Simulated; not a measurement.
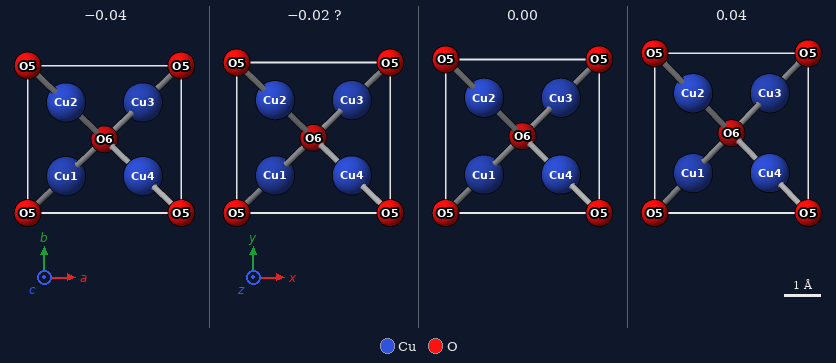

A scan of solid Cu₂O (Pn-3m): the cell is strained along y alone, with the atoms kept at their fractional coordinates. x, y and z are the Cartesian axes of the input. The picture is a ball-and-stick view of the cell of the calculation, seen along the c axis.

Method: DFT PBE, scalar-relativistic, plane waves, PAW. Settings: plane-wave cutoff 420 eV; k-point mesh 8 × 8 × 8; occupations gaussian; smearing width 0.05 eV; no spin polarisation. Energies (free energies at the smearing named) are counted from the relaxed crystal.

```tsv
strain	energy change (meV/atom)
−0.040	8.6
−0.030	4.8
−0.020	?
0.000	0.0
0.010	0.5
0.020	2.0
0.030	4.5
0.040	7.9
```

Estimate the missing energy from the other rows, and compare with the calculation.

Answer. A straight line between the two neighbours gives 3.2 meV/atom. A cubic through the four nearest rows (−0.040, −0.030, 0.000, 0.010) gives, with Lagrange weights, (−0.3000)(8.6) + (1.0000)(4.8) + (0.5000)(0.0) + (−0.2000)(0.5) = 2.1 meV/atom. The calculation gives 2.1 meV/atom, so the cubic is right to the digits shown and the straight line 1.1 meV/atom too high, as the curve bends upwards here.

The whole profile:

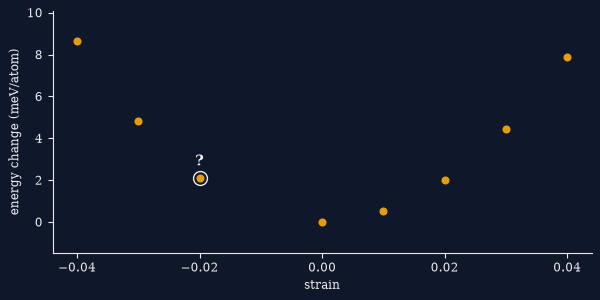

Run times: 8 of the runs behind this (PBE single point; inputs of 6 atoms) took 21 to 52 s of wall time each (median 42 s), on one thread of Intel Xeon at 2.5 GHz (Skylake/Cascade Lake). Launch command: `dft run input.yaml --threads 1 --pin off --max-ram 2560MiB --backend cpu --events-out ev --progress --plain --runs-dir out`. The hosts were shared with other jobs. The program was a development build.
